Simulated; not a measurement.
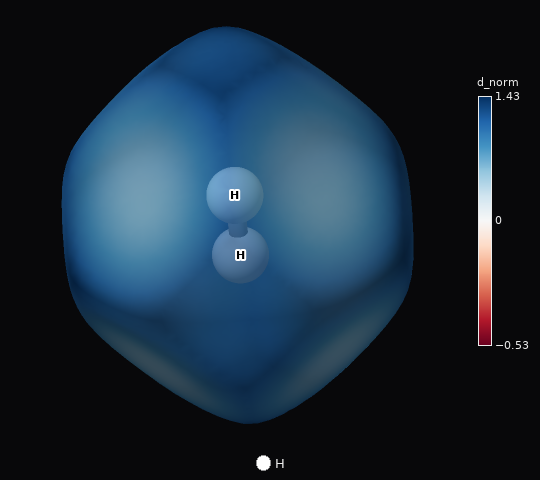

Hirshfeld surface computed for the H$_{2}$ molecule in H (I4/mmm), coloured by d_norm.

The surface is where the fragment's share of the procrystal density (the sum of the densities of spherically averaged neutral Hartree-Fock atoms) equals one half. d_i and d_e are the distances from the surface to the nearest nucleus inside and outside; d_norm adds both, each measured against its van der Waals radius (Alvarez: H 1.20 Å), so red marks contacts shorter than the sum of radii, white equal and blue longer. X–H bonds are as in the structure, not normalised.

The cell is taken from coordinates from a relaxation with DFT PBE, scalar-relativistic, plane waves, PAW.

```
H
1.0
     3.71199    0.00000    0.00000
     0.00000    3.71199    0.00000
     0.00000    0.00000    4.56601
H
4
Direct
  0.00000 0.00000 0.91780
  0.00000 0.00000 0.08220
  0.50000 0.50000 0.41780
  0.50000 0.50000 0.58220
```

> Which contact with the surroundings is the closest relative to the atoms' sizes?

H···H at 3.04 Å, 127 % of the sum of the van der Waals radii.

> How is the surface shared among contacts (both directions of a pair summed)?

H···H 100 %.

> Give the size and shape of the surface.

It encloses about 28.9 Å³, has an area of about 47 Å² and a globularity of 0.97 (1 for a sphere).

Cost: a run of the PBE cell relaxation behind this (2 atoms in its input) needed 0.56 s of wall time on 4 threads of Intel Xeon Platinum 8488C (Sapphire Rapids), with a peak memory of 0.33 GiB. Command: `dft run input.yaml --threads 4 --pin off --max-ram 9216MiB --backend cpu --events-out ev --progress --plain --runs-dir out`. The host was shared, and the program was a development build.
